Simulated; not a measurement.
# Te2Pt: a single-point run

The task is a single-point run on Te2Pt. The structure is shown as the input types it.

The COD entry's cell or inner coordinates are ideal or old and differ from later refinements, so a difference from it is no clean test against experiment.

Computed with an electronic-structure code (density functional or hybrid calculation with the settings of its input, plane waves (as first typed), unless a step's input says otherwise).

## 1. Starting point

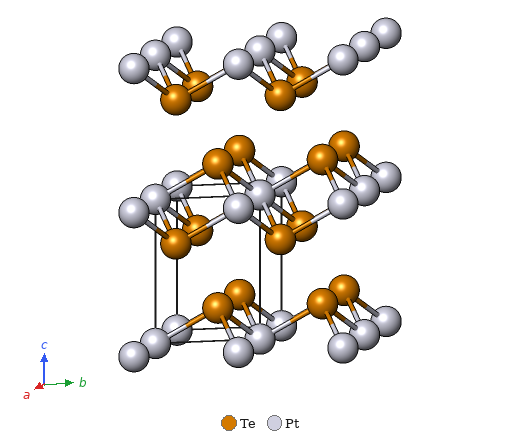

Start, viewed slightly off an axis; tellurium orange, platinum light grey. 2×2×2 cells are drawn. Atoms on the faces are drawn again on the opposite ones.

As a file:

```xyz
3
Lattice="4.0382 0.0000 0.0000 -2.0191 3.4972 0.0000 0.0000 0.0000 5.3109" Properties=species:S:1:pos:R:3 pbc="T T T"
Te    0.0000    2.3314    1.3641
Te    2.0191    1.1657    3.9468
Pt    0.0000    0.0000    0.0000
```

## 2. The run

input.yaml reads:

```yaml
crystal:
  lattice:
    - [4.0381735148, 0.0, 0.0]
    - [-2.0190867574, 3.4971608487, 0.0]
    - [0.0, 0.0, 5.3109405973]
  atoms:
    - { symbol: Te, position: [0.3333333333, 0.6666666667, 0.2568471022] }
    - { symbol: Te, position: [0.6666666667, 0.3333333333, 0.7431528978] }
    - { symbol: Pt, position: [0.0, 0.0, 0.0] }
kpoints:
  mp_grid: { grid: [0, 4, 4] }
hamiltonian:
  xc: pbesol
scf:
  occupations: { method: fermi_dirac, width: 0.02 }
  n_extra_bands: 4
output:
  forces: true
  stress: true
  eigenvalues: true
```

The run is started by

```
$ dft run input.yaml --threads 4 --pin off --max-ram 3686MiB --backend cpu --events-out ev --progress --plain --runs-dir out
```

Q: Will this input give a usable result? If not, why, and what should change?

The run ended at the input check. It says: «invalid value for `kpoints.mp_grid.grid`: each dimension must be in 1..=255»

The suspect setting: kpoints.mp_grid.grid is [0, 4, 4]. The k-point mesh is ill-defined.

Remedy: set kpoints.mp_grid.grid to [6, 6, 4].

Timing: the run behind this (3 atoms in its input) lasted 0.16 s of wall time on 4 threads (processor not recorded). The program was a development build.
